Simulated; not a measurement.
## Electronic structure of TaPbSe2 in real space

```
Ta Se Pb
1.0
     3.46266    0.00000    0.00000
    -1.73133    2.99875    0.00000
     0.00000    0.00000    9.41159
Ta Se Pb
1 2 1
Direct
  0.33333 0.66667 0.50000
  0.00000 0.00000 0.31000
  0.00000 0.00000 0.69000
  0.00000 0.00000 0.00000
```

Space group P-6m2; not relaxed (largest force 1.8 eV/Å); computed pressure about −3 GPa in this cell; computed without spin polarisation.

These are results of DFT, PAW plane waves, PBE, not measurements.

In a PAW calculation such maps are meaningful between the atoms, not at the nuclei.

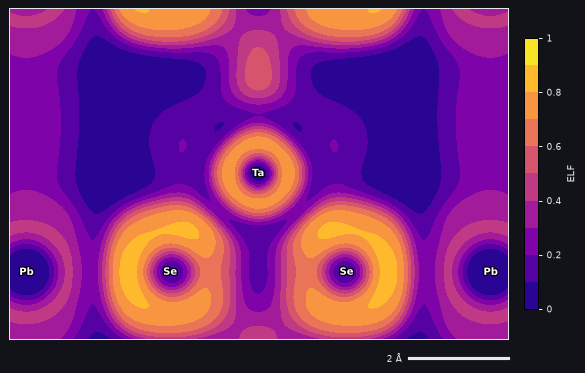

Figure 1. Electron localisation function on the (110) plane of the conventional cell.

What do the fields say about this system?

- The plane passes through Ta, Se and Pb nuclei.
- Ta–Se (2.68 Å): the ELF is about 0.50 at the midpoint.
- Pb–Se (2.92 Å): the ELF is about 0.30 at the midpoint.
- The features right at Ta lie inside the PAW spheres, where the map follows smoothed inner orbitals and isn't to be read closely.

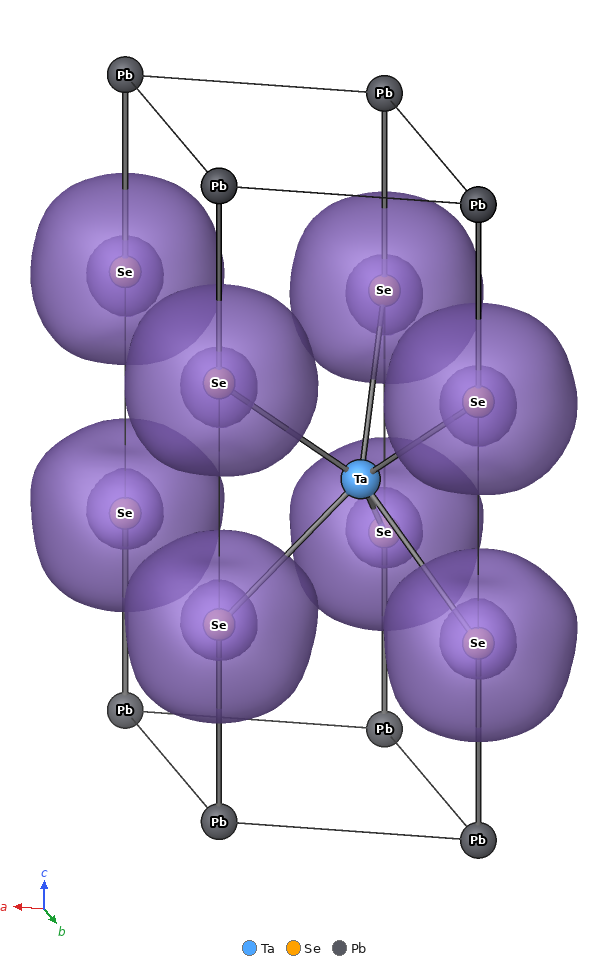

Figure 2. Isosurface of the electron localisation function at 0.6 (purple), seen at an oblique angle. Core shells are left out. Sticks mark near contacts.

What do the ELF domains correspond to?

At this value the surface marks out two regions wrapped around Se (the valence shell of each), counted in one cell of 4 atoms. Any copies at cell faces, edges or corners count once.

How much charge does the calculation move between the atoms?

Electrons move from Ta towards Se. Bader charges: Ta +1.36, Se −0.84 and Pb +0.31 e.

The run behind this (4 atoms in its input) took 64 s (wall time) on one thread (processor not recorded). The program was a development build.
